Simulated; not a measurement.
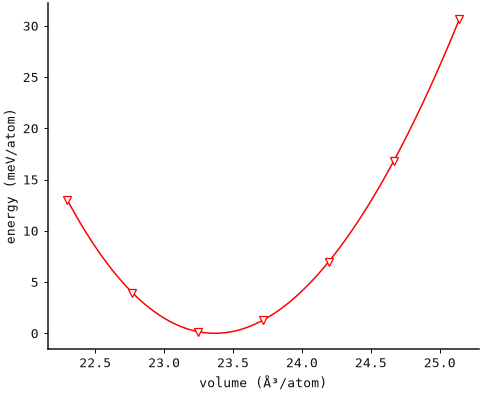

The picture above shows the energy against volume for Zr, space group Im-3m (No. 229).

Structure:
```
CELL_PARAMETERS angstrom
-1.81000 1.81000 1.81000
1.81000 -1.81000 1.81000
1.81000 1.81000 -1.81000
ATOMIC_POSITIONS crystal
Zr 0.00000 0.00000 0.00000
```

Method: plane-wave DFT, no spin polarisation; energies at scaled volumes of the given cell, shape and fractions fixed, counted from the fit's minimum, third-order Birch-Murnaghan fit. Level: RPBE.

| setting | value |
| --- | --- |
| k mesh | 10×10×10 |
| occupations | Fermi–Dirac |
| smearing width | 0.05 eV |
| potentials | built-in PAW |
| wave cutoff | 420 eV |
| density cutoff | 1680 eV |

From this curve and the settings, what does the calculation give for the pressure at the same points?

The pressure falls from 4.06 GPa at volume 22.30 Å³/atom to −5.30 GPa at 25.14 Å³/atom, and changes sign near 23.37 Å³/atom.

| volume (Å³/atom) | pressure (GPa) |
| --- | --- |
| 22.30 | 4.06 |
| 22.77 | 2.14 |
| 23.24 | 0.42 |
| 23.72 | −1.17 |
| 24.19 | −2.64 |
| 24.67 | −4.02 |
| 25.14 | −5.30 |

Note: the functional was run on potentials made for another functional.

The RPBE equation of state behind this took 3.6 s on 2 threads of Arm Neoverse V2. The host was shared, so the time is rough. The program was a development build.
